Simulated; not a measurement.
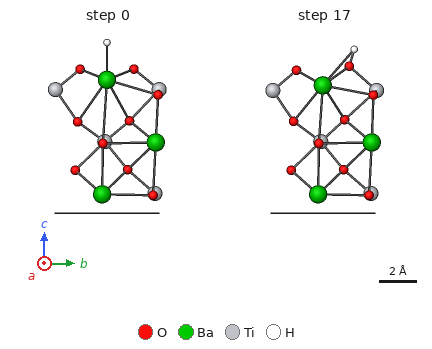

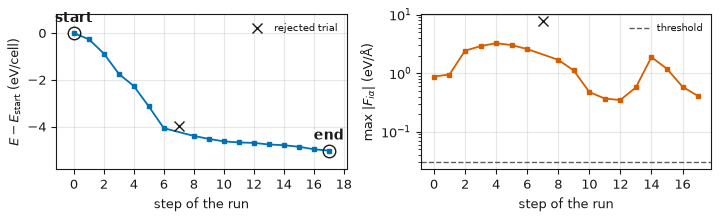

First and last geometry of a constrained relaxation of a slab of composition Ba3Ti3HO9 (cut from the Amm2 phase), with the history of the run. Style: ball-and-stick. Shown: the 2 × 1 repeat of the cell, outlined in the plane, without the vacuum (origin shifted), along the a axis.

Case: H put at a hollow O-Ba-O site. The slab is the (1 1 1) face of BaTiO3 with H on it. 8 atoms are held fixed.

Level of theory: DFT PBE, scalar-relativistic, plane waves, PAW. (plane-wave cutoff 420 eV; k-point mesh 7 × 5 × 1; occupations gaussian; smearing width 0.05 eV; collinear spin; dipole correction; atoms relaxed in a fixed cell; force threshold 0.03 eV/Å; at most 70 steps)

What do the curves and the structures tell?

The run was cut off at its time limit before the relaxation converged, so the last structure is only a point on the way. The H atom moves most: 1.90 Å at 79° to the normal (−c side). By element the largest moves are H 1.90 Å, Ba 0.31 Å, O 0.16 Å, Ti 0.14 Å. The cell stays as it was. Some distances before and after: H–O 2.190 → 0.971 Å, Ba–H 2.462 → 3.313 Å, Ba–O 3.284 → 2.980 Å, Ba–O 3.510 → 3.207 Å. New near contacts form, among them: H–O (2.19 → 0.97 Å). Near contacts open, among them: Ba–H (2.46 → 3.31 Å). Bond angles that change, for instance: Ba–O–Ti 105.9° → 95.0°, Ba–O–Ba 147.6° → 158.3°, Ba–O–Ti 77.1° → 85.5°. After 16 accepted moves (17 points after the start) the energy has fallen by 5.023 eV per cell of the calculation. Largest force component left free by the constraints: 0.88 eV/Å at the start, 0.41 eV/Å at the end. The line search rejected the trial step at point 7 of the run, counted from 0. Cost: 43 min on 2 threads of Arm Neoverse V2, with other jobs on the host, peak memory 1.8 GiB.

```
step  E − E(0), meV/atom  largest force component, eV/Å      note
   0                0.00                         0.8793          
   1              -16.53                         0.9526          
   2              -54.52                         2.4307          
   3             -108.94                         2.9103          
   4             -141.48                         3.2630          
   5             -195.94                         3.0307          
   6             -253.90                         2.5949          
   7             -249.27                         7.7131  rejected
   8             -274.55                         1.6983          
   9             -282.58                         1.1171          
  10             -289.09                         0.4788          
  11             -292.07                         0.3693          
  12             -293.20                         0.3496          
  13             -297.41                         0.5745          
  14             -299.37                         1.8884          
  15             -303.54                         1.1907          
  16             -310.08                         0.5888          
  17             -313.96                         0.4087
```

Limits of the set-up: the periodic images lie only 4.1 Å apart, so the values are limited by the cell's size.
